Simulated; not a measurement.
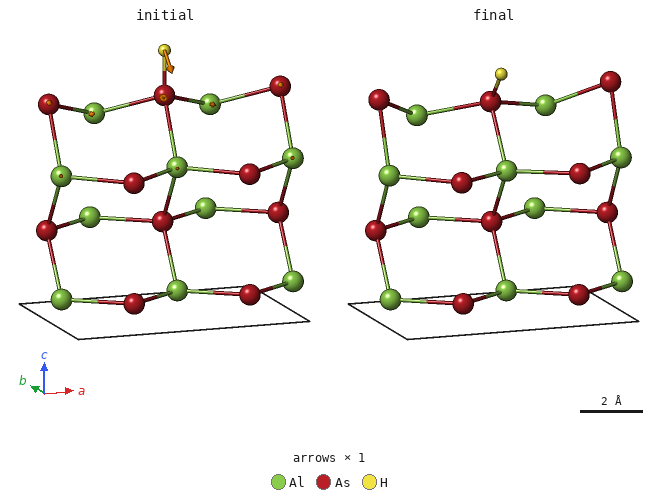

The structure of a slab of composition Al₈As₈H (cut from the F-43m phase) before (left) and after (right) a constrained relaxation, at one scale. The orange arrows give the displacements, at their true length.

Style: ball-and-stick. Shown: the cell of the calculation, outlined in the plane, without the vacuum (origin shifted), slightly off an axis.

Case: H put at a top As site. The slab is the (1 1 0) face of AlAs with H on it. 8 atoms are held fixed.

All numbers below come from DFT PBE+D3(BJ), scalar-relativistic, plane waves, PAW.

Input file:
```yaml
crystal:
  lattice:
    - [8.0103882425, 0.0, 0.0]
    - [0.0, 5.6641998462, 0.0]
    - [0.0, 0.0, 25.0077911819]
  atoms:
    - { symbol: Al, position: [0.25, 0.5, 0.339894073] }
    - { symbol: Al, position: [0.75, 0.5, 0.339894073] }
    - { symbol: As, position: [0.5, 0.25, 0.339894073] }
    - { symbol: As, position: [0.0, 0.25, 0.339894073] }
    - { symbol: Al, position: [0.5, 0.0, 0.419972999] }
    - { symbol: Al, position: [0.0, 0.0, 0.419972999] }
    - { symbol: As, position: [0.75, 0.75, 0.419972999] }
    - { symbol: As, position: [0.25, 0.75, 0.419972999] }
    - { symbol: Al, position: [0.75, 0.5026793545, 0.5040166171] }
    - { symbol: Al, position: [0.25, 0.5026793545, 0.5040166171] }
    - { symbol: As, position: [0.0, 0.2538553376, 0.500533206] }
    - { symbol: As, position: [0.5, 0.2538553376, 0.500533206] }
    - { symbol: Al, position: [0.0, -0.0737321271, 0.5619772571] }
    - { symbol: Al, position: [0.5, -0.0737321271, 0.5619772571] }
    - { symbol: As, position: [0.25, 0.7170807001, 0.5897094335] }
    - { symbol: As, position: [0.75, 0.7170807001, 0.5897094335] }
    - { symbol: H, position: [0.75, 0.7170807001, 0.6496907404], spin: 1.0 }
basis:
  ecutwfc: 420
kpoints:
  mp_grid: { grid: [4, 5, 1] }
hamiltonian:
  xc: pbe
  dispersion: d3bj
scf:
  occupations: { method: gaussian, width: 0.05 }
output:
  forces: true
  eigenvalues: true
  populations: true
  write_density: true
  write_potential: true
  elf: true
  volumetric_format: npy
magnetization:
  spin_polarized: true
relax:
  adjacent_minimum: "off"
  f_tol: 0.03
  max_steps: 70
  constraints: [{ sites: [0, 1, 2, 3, 4, 5, 6, 7] }]
efield:
  axis: 3
  dipole_correction: true
  ramp_width: 0.04
```

Command:
```bash
dft run input.yaml --threads 4 --pin off --max-ram 10240MiB --backend cpu --events-out ev --progress --plain --runs-dir out
```

Question: What changed between the two?

Answer: After 8 accepted moves (9 points after the start) the energy has fallen by 0.546 eV per cell of the calculation. Largest force component left free by the constraints: 0.73 eV/Å at the start, 0.005 eV/Å at the end. The line search rejected the trial step at point 6 of the run, counted from 0. The atom that moves furthest is H17 (0.98 Å at 49° to the normal (−c side)). Largest moves by element: H 0.98 Å, As 0.38 Å, Al 0.23 Å. The cell doesn't change. Near-neighbour distances that change, for instance: As7–Al9 2.526 → 2.463 Å, Al10–As15 2.463 → 2.525 Å, As8–Al10 2.526 → 2.477 Å, Al13–As15 2.428 → 2.388 Å. Among the angles between lasting bonds that change: Al9–As16–H17 150.5° → 100.1°, Al13–As16–Al14 111.1° → 130.9°, Al13–As15–Al14 111.1° → 96.4°. Cost: 8.3 min on 4 threads of Intel(R) Xeon(R) 6975P-C (Granite Rapids), on a shared host, peak memory 3.1 GiB.

Limits of the set-up: the periodic images lie only 5.7 Å apart, so the values are limited by the cell's size.
